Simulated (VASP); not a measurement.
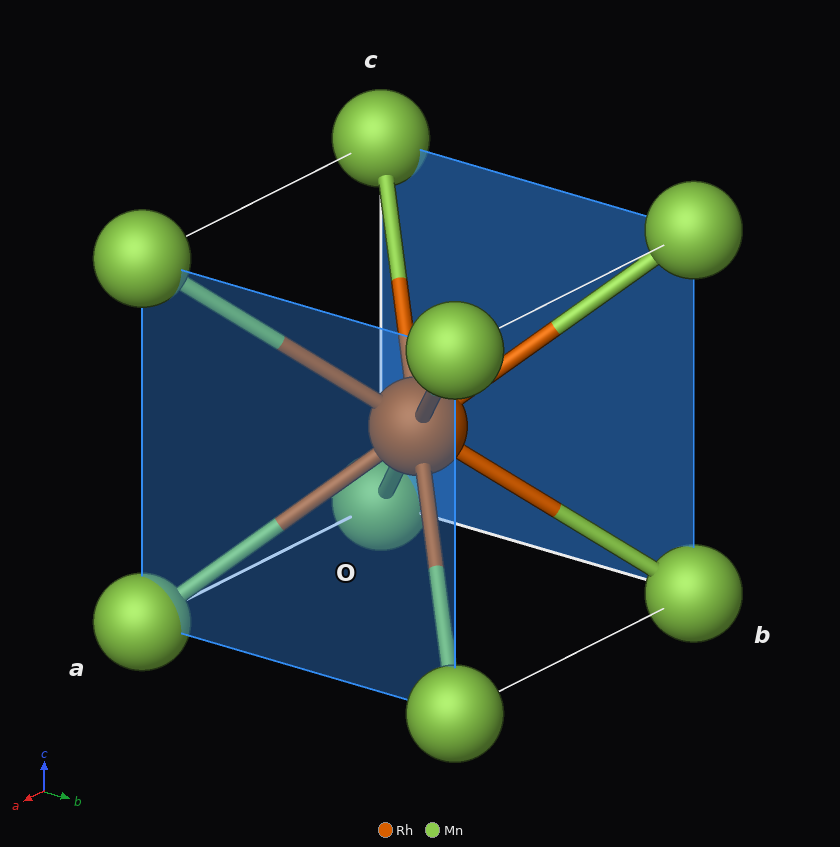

For MnRh, an entry of the Crystallography Open Database, as set up for an electronic-structure calculation: every member of one family of equally spaced planes, hx + ky + lz = a whole number, that cuts the unit cell is shaded (one member passes through the origin O). Geometry calculated from the standardised cell; symmetry tolerance 0.002 Å.

a = 3.044 Å, b = 3.044 Å, c = 3.044 Å, α = 90.00°, β = 90.00°, γ = 90.00°.

Index the planes.

Answer. (1 0 0); the opposite sign names the same planes. The member next to the origin meets the axes a at 1, b never, c never.

What is the spacing?

Answer. d = 3.044 Å.

Which atoms of the cell lie in these planes (within 0.03 Å)?

Answer. The Mn atom.

The space group is Pm-3m, No. 221. How many reflections hkl are equivalent to this one (itself included), and does it occur?

Answer. 6 reflections are equivalent in the Laue class m-3m. The space group allows the reflection.

The PBE single point behind this (2 atoms in its input) took 21 s of wall time on one MPI rank of AMD EPYC 9R45 (Zen 5). Command: `mpirun -np 1 vasp_std > vasp.out`. The host was shared, so the time is rough.
